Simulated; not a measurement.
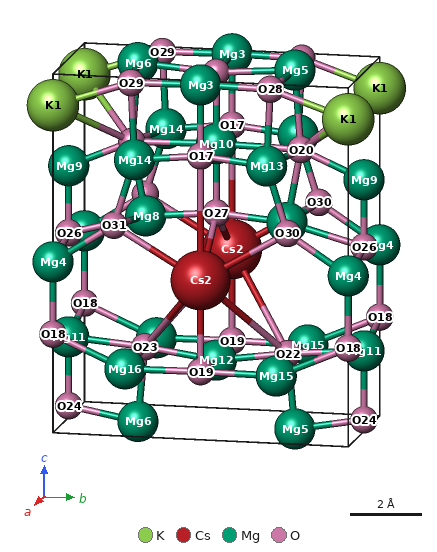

The starting point is a symmetric starting cell of CsKMg14O15 (made from another compound by putting Cs in place of Rb). The picture is a ball-and-stick view of the cell of the calculation, seen slightly off an axis.

Level of theory: DFT PBEsol, scalar-relativistic, plane waves, PAW. (plane-wave cutoff 420 eV; k-point mesh 6 × 4 × 4; occupations gaussian; smearing width 0.02 eV; no spin polarisation)

The variant: All lengths are scaled by +1.6 % (volume +4.9 %), the atoms keeping their fractional coordinates. No relaxation follows. The starting cell wasn't computed here and needn't be at equilibrium, so pressure and forces aren't due to the change alone.

Question: What is the effect?

Answer: The pressure is −8.1 GPa (not all of it need come from the change, since the unchanged cell can be under pressure at this level too). The principal stresses (compression positive) are −7.2 GPa along c, −8.4 GPa along a, −8.6 GPa along b. The largest forces, 0.62 eV/Å, act on 2 O atoms of the calculation's cell. Some distances before and after: Cs–O 3.865 → 3.927 Å, Cs–O 3.626 → 3.684 Å, K–O 3.131 → 3.182 Å, Cs–O 2.935 → 2.982 Å. The space group stays Pmm2 (No. 25).

Drawn alike, the variant:

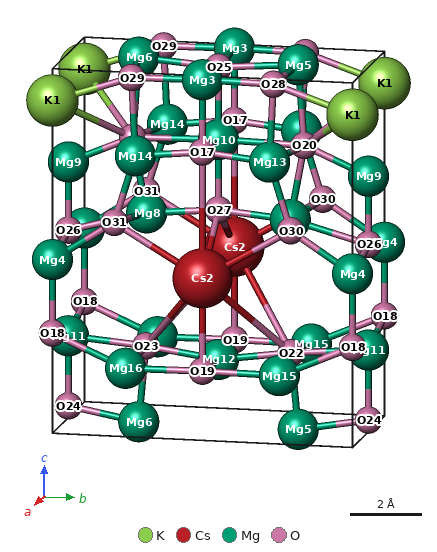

Timing: the PBEsol single point behind this (31 atoms in its input) took 2 min of wall time on 4 threads of Arm Neoverse N1, with a peak memory of 2.2 GiB. Launch command: `dft run input.yaml --threads 4 --pin off --max-ram 7168MiB --backend cpu --events-out ev --progress --plain --runs-dir out`. The host was shared, and the program was a development build.
